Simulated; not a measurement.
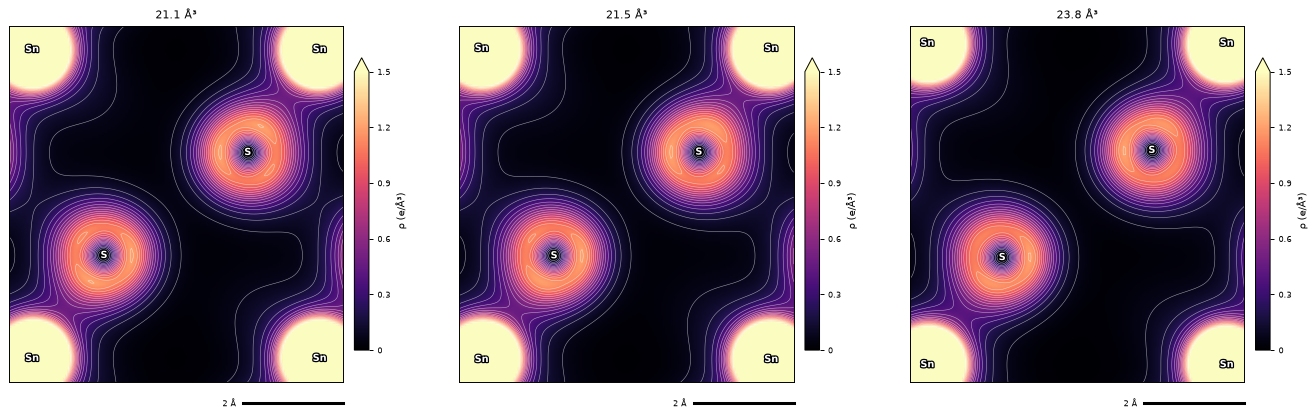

SnS₂. The valence charge density (pseudo) of cells scaled evenly to different volumes (given per atom above each panel), on the (110) plane of each (indices in the axes of the cell below), at one length scale and on one colour scale.

The calculation used Kohn-Sham DFT of a periodic cell, PBE, built-in PAW.

In a PAW calculation such maps are meaningful between the atoms, not at the nuclei.

The largest cell:

```
Sn S
1.0
     3.71037    0.00000    0.00000
    -1.85519    3.21328    0.00000
     0.00000    0.00000    5.98309
Sn S
1 2
Direct
  0.00000 0.00000 0.00000
  0.66667 0.33333 0.75000
  0.33333 0.66667 0.25000
```

| volume (Å³/atom) | Sn–S contact in the plane (Å) | ρ at its midpoint (e/Å³) | pressure (GPa) | gap on the mesh (eV) | 
| --- | --- | --- | --- | --- |
| 21.09 | 2.510 | 0.494 | 10.8 | 1.60 | 
| 21.53 | 2.528 | 0.480 | 8.4 | 1.55 | 
| 23.33 | 2.596 | ? | ? | ? | 
| 23.78 | 2.613 | 0.419 | −0.4 | 1.33 | 

What values belong in the row with question marks?

Over the known rows ln ρ falls by 1.60 per Å of Sn–S distance (a least-squares line), which gives 0.431 e/Å³ at 2.596 Å; the calculation gives 0.430 e/Å³. For the pressure, a straight line in volume between the neighbouring rows gives 1.4 GPa; the calculation gives 1.0, lower because pressure rises ever faster on compression. For the gap on the mesh, a straight line in volume between the neighbouring rows gives 1.37 eV; the calculation gives 1.37.

Cost: 4 timed runs behind this (PBE single point; inputs of 3 atoms) took 2.8 to 3.3 s of wall time each, on one thread of Intel Xeon at 2.3 GHz. Launch command: `dft run input.yaml --threads 1 --pin off --max-ram 3584MiB --backend cpu --events-out ev --progress --plain --runs-dir out`. The hosts were shared, and the program was a development build.
